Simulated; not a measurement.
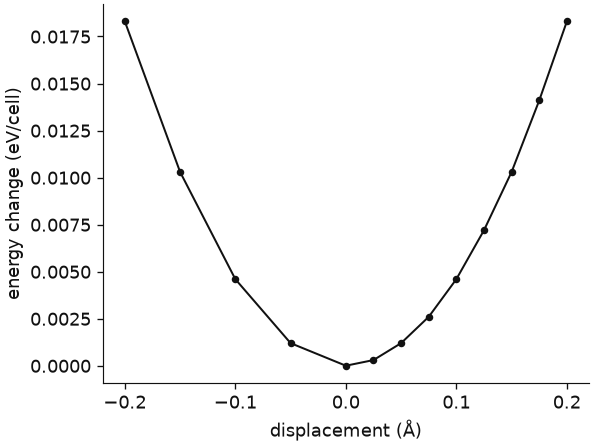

Computed with an electronic-structure code: all atoms of one element of a crystal moved along a line, all else fixed, by plane-wave density functional theory with PAW datasets, free energies less that of the undisturbed cell; scalar-relativistic. Level: LDA, no spin polarisation.

- wave cutoff: 420 eV
- k mesh: 10×10×10
- occupations: Gaussian
- smearing width: 0.05 eV
- k shift: (0, 0, 0) (mesh steps)
- start: as given
- moved element: H
- direction: (0.5774, 0.5774, 0.5774) (Cartesian unit vector)

Starting cell:
```yaml
crystal:
  lattice:
    - [0.00000, 2.03250, 2.03250]
    - [2.03250, 0.00000, 2.03250]
    - [2.03250, 2.03250, 0.00000]
  atoms:
    - { symbol: Li, position: [0.00000, 0.00000, 0.00000] }
    - { symbol: H, position: [0.50000, 0.50000, 0.50000] }
```

Figure. Energy change against displacement for LiH, space group Fm-3m (No. 225).

The points at displacement −0.15, −0.05, 0.1 and 0.2 follow from computed ones by symmetry.

The energy change is 0.0183 eV/cell at displacement −0.200 Å and 0.0183 eV/cell at 0.200 Å; the lowest computed point is at displacement 0.000 Å (0.0000 eV/cell). The harmonic force constant k (E = k x²/2 near the start) is 0.921 eV/Å².

Limits of the calculation: reference crystal is not relaxed.

Timing: 9 of the runs behind this (LDA single point; inputs of 2 atoms) needed 0.41 to 0.94 s of wall time each (median 0.93 s), on one thread (processor not recorded). The program was a development build.
